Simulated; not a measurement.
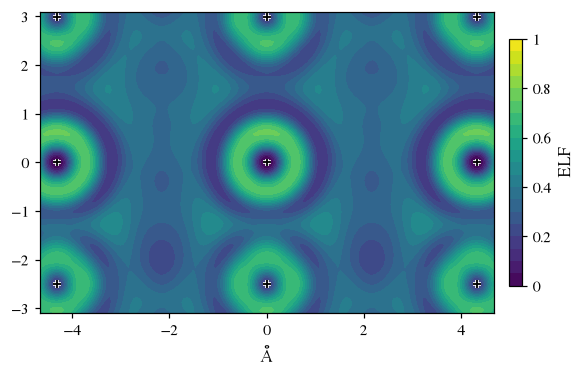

The ELF on a plane through atoms (crosses mark nuclei in the plane).

Theory: DFT PBEsol, scalar-relativistic, plane waves, PAW.

Candidates:
A. TaRu, a = 4.32 Å, b = 4.32 Å, c = 3.39 Å, α = 90.00°, β = 90.00°, γ = 90.00°. Space group Cm; changed on purpose from its base cell (all Ru atoms moved -0.250 Å, as atom 2 towards its neighbour atom 1 (Ta) at 2.744 A); not relaxed (largest force 1.4 eV/Å); computed without spin polarisation.
B. AlN, a = 3.11 Å, b = 3.11 Å, c = 4.98 Å, α = 90.00°, β = 90.00°, γ = 120.00°. Space group P6₃mc.

Q: Which candidate gave the map?

A: Candidate A: TaRu on the (101̄) plane of the conventional cell, which holds Ta and Ru. Ta–Ru (2.49 Å): the ELF is about 0.35 at the midpoint.

Time and hardware: of two timed runs behind this (PBEsol single point), the shorter needed 5 s of wall time and the longer 57 s, on one thread of Arm Neoverse V2 or Intel Xeon 6975P-C (Granite Rapids). Shared hosts; development build.
